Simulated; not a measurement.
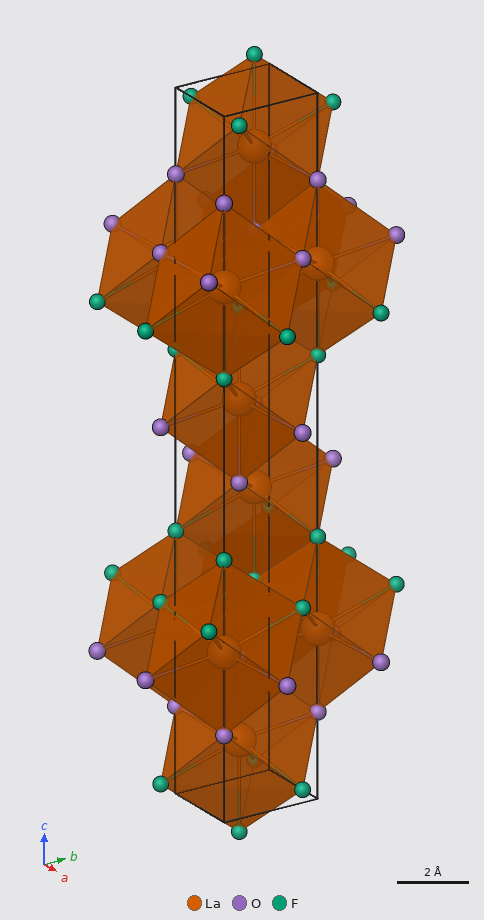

This polyhedral model is shown slightly off an axis. One conventional unit cell is outlined, and atoms on its boundary appear in each equivalent place. A few atoms beyond the faces are included.

Cell dimensions are a = 4.065 Å, b = 4.065 Å, c = 20.373 Å, α = 90.00°, β = 90.00°, γ = 120.00°.

Connected in the drawing: F–La up to 3.27 Å, La–O up to 3.03 Å (cut-off distances).

The composition is LaOF.

Q: Which of the Bravais lattices applies?

A: Rhombohedral (trigonal R) lattice; the crystal system is trigonal.

Q: Which space group does it belong to?

A: R-3m (No. 166), with La on 6c, O on 6c and F on 6c.

Q: How is La coordinated?

A: Four O and four F in a distorted cubic arrangement (about 2.4 Å to O, 2.6 Å to F).

Q: What is O bonded to?

A: Each O has four La in a distorted tetrahedral arrangement at about 2.4 Å.

Q: What kind of network do the bonds form?

A: The bonds build a three-dimensional framework.

The initial geometry was a structure as deposited in the Crystallography Open Database. Earlier steps of the study may have refined or changed the cell and positions. The program was used for an electronic-structure calculation on it.

Time and hardware: the run behind this (6 atoms in its input) took 1.2 s of wall time on 8 threads of AMD EPYC 9R45 (Zen 5), with a peak memory of 0.61 GiB. Command: `dft run input.yaml --threads 8 --pin off --max-ram 14336MiB --backend cpu --events-out ev --progress --plain --runs-dir out`. The host was shared, and the program was a development build.
